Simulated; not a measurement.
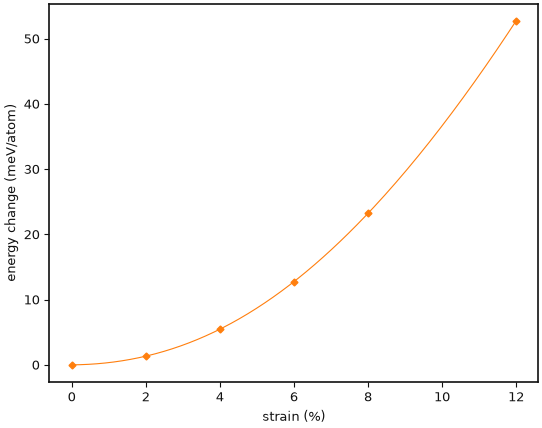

The figure shows the energy change against strain.

Computed with an electronic-structure code: energy, stress and cell of a relaxed crystal along a series of strains, atoms and what the cell freedom names relaxed within the symmetry; stress is positive in compression; plane waves with PAW datasets, Γ-centred k mesh; energies extrapolated to zero smearing. Level: PBEsol, no spin polarisation.

### For which of these solids was it computed?
A. P, Pm-3m (No. 221), 14.2 Å³/atom, strain kind biaxial ab
B. Ti, Im-3m (No. 229), 16.5 Å³/atom, strain kind uniaxial c
C. AlCu₃, Pm-3m (No. 221), 12.0 Å³/atom, strain kind shear ca

C, AlCu₃: energy change from 0.00 meV/atom to 52.74 meV/atom. The others give: P, energy change from 0.00 meV/atom to 30.40 meV/atom; Ti, energy change from −1.44 meV/atom to 0.00 meV/atom.

For P, limits of the calculation: lies under the reference phase in this functional.

For Ti, limits of the calculation: given cell is unstable to this strain.

Wall-clock times: PBEsol cell relaxation (12 runs), 37 to 55 s each; PBEsol single point (8 runs), 2.3 to 98 s each. They ran on one thread of various Arm Neoverse and Intel Xeon processors. This isn't a like-for-like benchmark. The hosts were shared, and the program was a development build.
